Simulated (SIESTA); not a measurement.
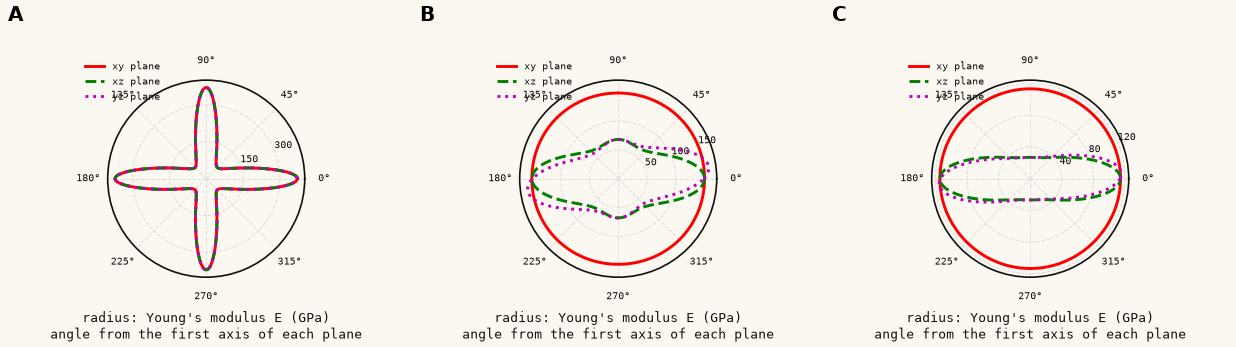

Each panel shows the Young's modulus as a function of direction in the xy, xz and yz planes for one of these solids: SnS₂, P-3m1 (No. 164), 22.1 Å³/atom; TaS₂, P-3m1 (No. 164), 18.2 Å³/atom; ZrS, Fm-3m (No. 225), 17.5 Å³/atom.

Method: DFT in numerical atomic orbitals with pseudopotentials, no spin polarisation; elastic constants in Voigt order on the axes of the given cell (SIESTA 5.4.2). Level: PBEsol.

### Which panel belongs to which solid?

A is ZrS (E along x, y, z: 371, 371, 371 GPa); B is TaS₂ (E along x, y, z: 150, 149, 68.1 GPa); C is SnS₂ (E along x, y, z: 114, 114, 27 GPa).

For SnS₂, limits of the calculation: mulliken charges of long orbitals.

For TaS₂, limits of the calculation: mulliken charges of long orbitals; short basis over semicore shells.

For ZrS, limits of the calculation: mulliken charges of long orbitals.

Timing: 3 timed runs behind this (PBEsol elastic-constant; inputs of 2 to 3 atoms) took 8.7 to 27 min of wall time each, on one thread of various AMD EPYC and Arm Neoverse processors. The hosts were shared with other jobs, which can slow a run.
